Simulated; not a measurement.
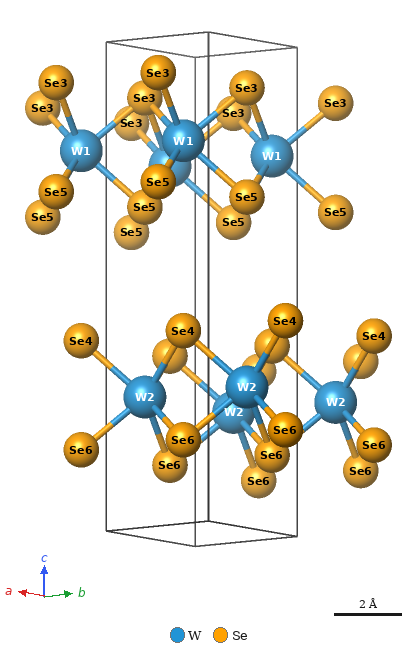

The starting point is solid WSe$_{2}$ (set up in P6_3/mmc). A ball-and-stick model of the cell of the calculation, repeated 2 × 2 × 1 with one cell outlined, seen from a free direction.

Method: DFT PBE, scalar-relativistic, plane waves, PAW. (plane-wave cutoff 420 eV; k-point mesh 12 × 12 × 2; occupations gaussian; smearing width 0.02 eV; no spin polarisation)

Change: Uniaxial strain along c, −3.0 %, is applied. The a and b axes and the atoms are relaxed.

**What does the calculation give for the changed structure?**

The energy changes by less than 1 meV per atom. The gap on the k-mesh: 1.46 eV before, 1.41 eV after. Cell: a = b 3.321 → 3.322 Å (0.0 %), c 15.044 → 14.593 Å (−3.0 %). Volume −3.0 %. The largest moves relative to the cell, 0.050 Å, are those of Se3, Se4, Se5 and Se6. Se3 goes along +c. W stays in place. The space group stays P6_3/mmc (No. 194).

The changed structure in the same view:

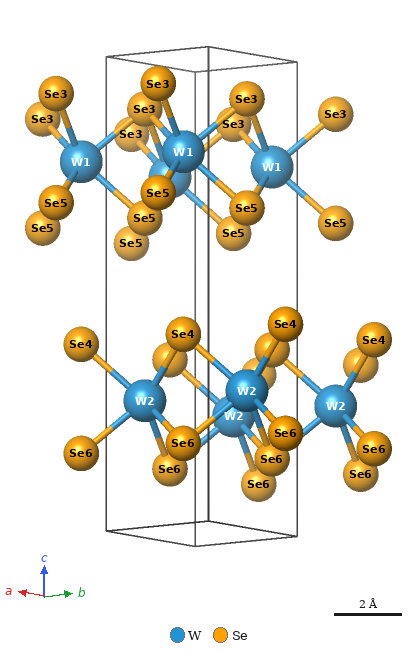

Limits of the set-up: without a dispersion correction the spacing of layers or molecules that only dispersion holds together is unreliable.

Wall times with 6 atoms in the input, where recorded: PBE single point, 15 s; PBE cell relaxation, 4 min. They ran on one thread of Arm Neoverse V1. This isn't a like-for-like benchmark. The hosts were shared, so the times are rough. The program was a development build.
